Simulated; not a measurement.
## Al: single-point calculation

The run: single-point calculation of Al (Immm, 1 atom in the cell). Method and program: DFT PBEsol, scalar-relativistic, plane waves, PAW, no spin polarisation.

The structure derives from an entry of the Crystallography Open Database. It belongs to a series of runs on one base structure; here: strain +0.0187 x Voigt [0, 0, 0, 0, 1, 0], atoms carried along. Figures and captions count atoms from 1; the log counts them from 0 in places.

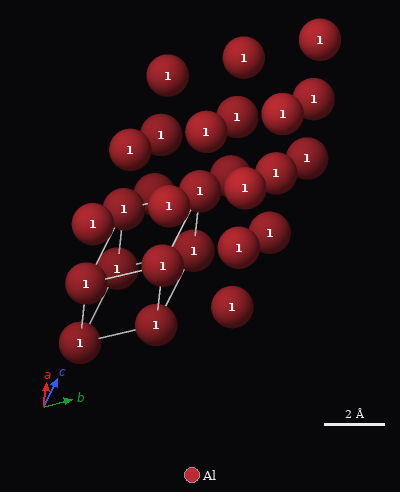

**Figure 1.** The input geometry (spheres-only view of the reduced cell, repeated 2 × 2 × 2, seen at an oblique angle; atoms are numbered from 1 in the order of the input). An atom can appear more than once, as a periodic image.

## Input
```yaml
crystal:
  lattice:
    - [0.018924213, 2.02398, 2.02398]
    - [2.042904213, 0.0, 2.042904213]
    - [2.02398, 2.02398, 0.018924213]
  atoms:
    - { symbol: Al, position: [0.0, 0.0, 0.0] }
basis:
  ecutwfc: 420
kpoints:
  mp_grid: { grid: [20, 20, 20] }
hamiltonian:
  xc: pbesol
scf:
  occupations: { method: gaussian, width: 0.15 }
output:
  forces: true
  stress: true
  eigenvalues: true
  write_density: true
  write_potential: true
  elf: true
  volumetric_format: npy
```

Hardware: 1 thread of AMD EPYC (Zen 5), 32 GiB of memory available, shared host.

Launch command:
```bash
dft run input.yaml --threads 1 --pin off --max-ram 2560MiB --backend cpu --events-out ev --progress --plain --runs-dir out
```

## What the program printed
```
Engine: dft, x86_64-unknown-linux-gnu
Pseudopotentials: kind: paw
Pseudopotential: Al, paw, valence charge 3, recommended cutoff 420 eV (normal), Al.paw
Functional definition: PBEsol
  exchange = pbesol_x
  correlation = pbesol_c
Crystal: 1 atoms, lattice volume = 16.581 Å³
Basis set: ecut = 420 eV, 331 PW (Γ), exchange–correlation on 40×40×40 points (8 copies of the dense FFT grid, shifted against one another)
Bands: 6, of which v1, the nominal top of the filled ones, is band 2 counted from 1 (1 counted from 0)
Symmetry: 8 space group operations
Space group: Immm (ITA 71), of the structure as read, at distance tolerance 2.5e-5 Å
k-points: 1166 of 8000
Non-local potential: Al, projectors of the file, l = 0: 2, l = 1: 2, l = 2: 1
PAW form: soft (Blöchl's): semilocal exchange-correlation on the pseudo side does not see the compensation charge
PAW frozen core: Al, regenerated for the run's functional, and the local potential with it (the file was generated under x = pbe(κ = 0.804, μ = 0.2195149727645171), c = pbe(β = 0.06672455060314922))
PAW one-centre angular grid: Al, 110 points (default); XC on 64 Gauss nodes
Initial density: superposition of atomic densities (neutral atoms: chi_scale 0, normalization atom), corrected by the library's trained network
Initial wavefunctions: pseudopotential atomic-orbital guess
Functional: x = pbesol(κ = 0.804, μ = 0.12345679012345678), c = pbesol(β = 0.046)
SCF iter   1: F=—  HF=-524.547088 eV  |F-HF|=—  |Δ(HF+E_count)|=         —  Δρ=7.60e-4  dr2=5.24e-5  ethr=1.77e-3  ⟨swp⟩=4.7  Hψ=58776  notcnv=0
preconditioner: auto → none  [metal: Δε(μ)=0.010 eV  Ē_g=13.135 eV  σ=0.150 eV  W_gap=0.04  n_scr=0 (ndim 8)  ℏωp=15.8 eV  f_vac=0.000  D(μ)=0.44/eV (n_scr^D=0)]
SCF iter   2: F=—  HF=-524.547107 eV  |F-HF|=—  |Δ(HF+E_count)|=   1.89e-5  Δρ=3.84e-4  dr2=1.32e-5  ethr=1.75e-6  ⟨swp⟩=1.8  Hψ=17336  notcnv=0
iter 3 did not close the SCF: its close was put off for the readings that it lacked (scf_convergence_deferred on its scf_iter line)
SCF iter   3: F=-524.547111 eV  HF=-524.547111 eV  |F-HF|=2.80e-8  |Δ(HF+E_count)|=   4.15e-6  Δρ=2.06e-5  dr2=7.86e-8  ethr=4.40e-7  ⟨swp⟩=1.0  Hψ=6508  notcnv=0
iter 4 did not close the SCF: its close was put off for the readings that it lacked (scf_convergence_deferred on its scf_iter line)
SCF iter   4: F=-524.547111 eV  HF=-524.547111 eV  |F-HF|=1.97e-9  |Δ(HF+E_count)|=   2.17e-8  Δρ=7.05e-6  dr2=8.00e-9  ethr=2.62e-9  ⟨swp⟩=1.3  Hψ=6977  notcnv=0
iter 5 did not close the SCF: its close was put off for the readings that it lacked (scf_convergence_deferred on its scf_iter line)
SCF iter   5: F=-524.547111 eV  HF=-524.547111 eV  |F-HF|=1.02e-11  |Δ(HF+E_count)|=   1.69e-9  Δρ=3.52e-7  dr2=2.24e-11  ethr=2.67e-10  ⟨swp⟩=1.1  Hψ=6587  notcnv=0
SCF iter   6: F=-524.547111 eV  HF=-524.547111 eV  |F-HF|=1.14e-13  |Δ(HF+E_count)|=  7.73e-12  Δρ=2.74e-8  dr2=8.75e-14  ethr=1.00e-12  ⟨swp⟩=3.9  Hψ=26885  notcnv=0
SCF 1 converged in 6 iterations: F = -524.547111 eV  dr2 = 8.75e-14
  greatest PAW one-centre occupation: 0.449 electrons in one spin orbital (limit 2), on the Al atom at site 0 (counted from 0), in its partial waves of l = 0
SCF converged after 6 iterations
Free energy (F): -524.547111 eV
Harris-Foulkes:  -524.547111 eV  (|F-HF|=1.14e-13)
Internal energy: -524.542185 eV  (E = F + TS)
E sigma→0 (E₀):  -524.544648 eV
Entropy (-TS):   -0.004926 eV (-4.926 meV/atom)
Fermi energy:    7.861945 eV
--- Per-component energies (eV) ---
  E_band       = 10.283251
  E_kinetic    = 22.745919
  E_local      = 9.685945  (includes V_loc(G=0)·N_el)
  E_nonlocal   = 10.351104
  E_hartree    = 0.102036
  E_xc         = -39.359983
  E_vxc        = -29.103190  (∫ρ·V_xc dr)
  E_paw        = -454.693904  (= ΣΔE_a)
  E_vpaw       = -3.600596  (= ΣTr[D̂ρ^β])
  E_aug_tail   = -0.000003  (compensation charges beyond the density's cutoff)
  E_ewald      = -73.392439
  E_core_change = 0.019139  (= ΣΔE_core)
  E_smearing   = -0.004926  (= −TS)
  E_closure    = -0.000000  (closes the sum)
  Σ components = -524.547111   (vs F -524.547111, Δ=0.00e0)
--- Forces (eV/Å), atoms counted from 1 ---
  atom   1  Al     0.00000000     0.00000000     0.00000000
  max |Σ_I F_I| component: 3.85e-34 eV/Å
--- Stress (GPa, compression-positive) ---
       -1.771855       0.000000      -0.582831
       -0.000000      -2.086489      -0.000000
       -0.582831       0.000000      -1.771855
  P = ⅓ Tr σ = -1.8767 GPa (-18.767 kbar)
--- Band table (eV; the first three rows and the last of 1166) ---
  k-point 0: bands = ["-3.2552", "20.0325", "20.3104", "20.6128", "21.5274", "21.8001"]
  k-point 1: bands = ["-3.1867", "19.2644", "19.7746", "20.1506", "21.8926", "22.1752"]
  k-point 2: bands = ["-2.9812", "17.3180", "19.3227", "19.6768", "22.4371", "22.6518"]
  k-point 1165: bands = ["4.9304", "6.2230", "13.0430", "13.0641", "13.7335", "16.8493"]
```

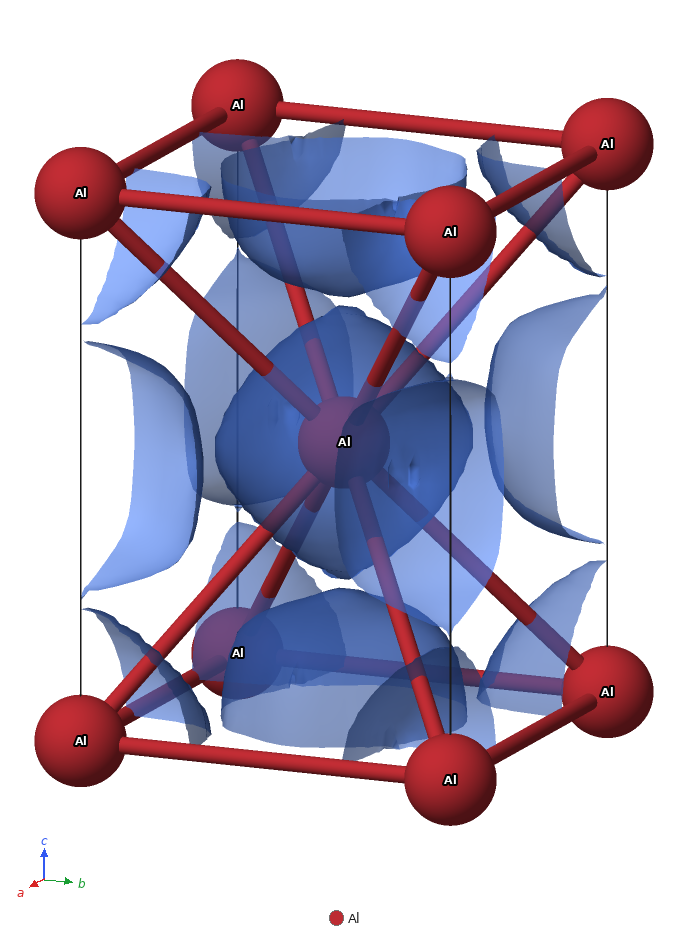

**Figure 2.** Isosurface of the ELF at 0.5 (blue), seen slightly off an axis. Only the valence region is drawn (cores and ρ < 0.01 e/Å³ removed). Sticks mark near contacts. The outline is the cell set on symmetry axes. The ELF exceeds this value in one network that runs through the whole crystal, counted in one cell of 2 atoms.  Values along some short contacts: Al–Al (2.84 Å): the ELF peaks at about 0.65 between the atoms. Al–Al (2.89 Å): the ELF is about 0.60 at the midpoint, which marks metallic bonding. The plotted fields are those of the smooth pseudo-waves, so they aren't physical inside the PAW spheres.

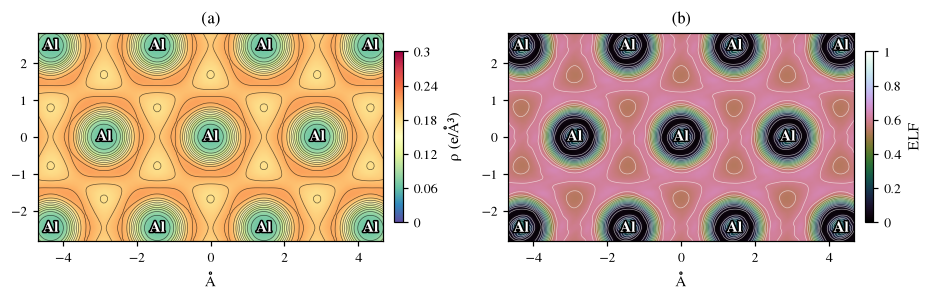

**Figure 3.** (a) valence charge density (pseudo); (b) ELF on the (101) plane of the conventional cell. Al–Al (2.86 Å): ρ is about 0.2 e/Å³ halfway; the ELF is about 0.60 at the midpoint, which marks nearly free electrons, as in a simple metal. Al–Al (2.89 Å): ρ is about 0.19 e/Å³ halfway; the ELF is about 0.60 at the midpoint, as expected for nearly free electrons, as in a simple metal. Away from the nuclei the density in this plane falls to 0.18 e/Å³ at its lowest.

## Results in brief

| quantity | value |
| --- | --- |
| outcome | converged |
| space group (tolerance 0.01 Å) | Immm (71) |
| electrons treated | 3 |
| free energy | −524.5471 eV |
| Fermi energy | 7.862 eV |
| gap on the k-point mesh | none (metallic) |
| pressure | −1.88 GPa |
| largest force (length of the vector) | under 0.001 eV/Å |
| wall time | 3.6 s |
| peak memory | 0.46 GiB |
